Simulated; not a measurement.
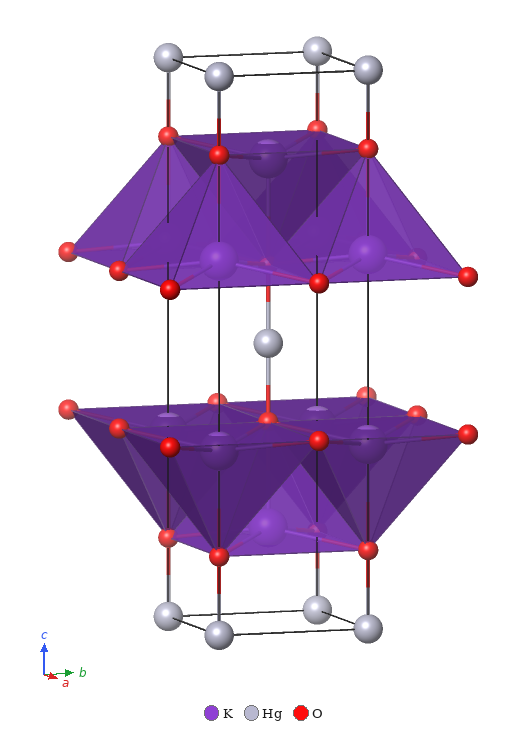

Structure drawing (polyhedral), viewed slightly off an axis. One conventional unit cell is framed, with atoms on its boundary repeated. Some neighbours outside the box are added.

K2HgO2, space group I4/mmm (No. 139), a = 3.899 Å, b = 3.899 Å, c = 13.955 Å, α = 90.00°, β = 90.00°, γ = 90.00°. Provenance: a structure as deposited in the Crystallography Open Database. Earlier steps of the study may have refined or changed the cell and positions. It went into a calculation with the program.

This one geometry was computed with an electronic-structure code (DFT, plane waves, PAW) at six levels of theory: PBE, dielectric-dependent PBE0 (fraction 1/eps_inf of PBE), PBE0, PBE with spin-orbit coupling, HSE06 and r2SCAN. It was relaxed beforehand with r2SCAN.

### Which level gives the highest pressure at this volume, and what does that say about its equilibrium volume?

Highest: PBE (2.0 GPa) and PBE with spin-orbit coupling (1.8 GPa), which points to the largest equilibrium volume. Lowest, with the smallest volume: dielectric-dependent PBE0 (fraction 1/eps_inf of PBE) (-0.2 GPa), PBE0 (0.3 GPa) and r2SCAN (0.0 GPa). Levels within 0.5 GPa of each other can't be told apart.

### How does the band gap change with the level of theory?

PBE with spin-orbit coupling: a gap of 2.15 eV, indirect; PBE: a gap of 2.23 eV, indirect; r2SCAN: a gap of 2.49 eV, indirect; HSE06: a gap of 3.42 eV, indirect; PBE0: a gap of 4.15 eV, indirect; dielectric-dependent PBE0 (fraction 1/eps_inf of PBE): a gap of 4.73 eV, indirect.

### Collect the results in a table.

| level | cutoff (eV) | k-mesh of the run's cell | gap (eV) | pressure (GPa) |
| --- | --- | --- | --- | --- |
| PBE | 420 | 10×10×10 | 2.23 | 2.0 |
| dielectric-dependent PBE0 (fraction 1/eps_inf of PBE) | 420 | 6×6×6 | 4.73 | -0.2 |
| PBE0 | 420 | 6×6×6 | 4.15 | 0.3 |
| PBE with spin-orbit coupling | 420 | 10×10×10 | 2.15 | 1.8 |
| HSE06 | 420 | 6×6×6 | 3.42 | 0.4 |
| r2SCAN | 500 | 10×10×10 | 2.49 | 0.0 |

Gaps are taken on the k-mesh, the band path or extra points of each run.

Wall time of the runs with 5 atoms in the input, where recorded: PBE band structure, 11 s; r2SCAN single point, 22 s. They ran on 2 threads (processor not recorded). Launch command: `dft run input.yaml --threads 2 --pin off --max-ram 29491MiB --backend cpu --events-out ev --progress --plain --runs-dir out`. This isn't a like-for-like benchmark. The program was a development build.
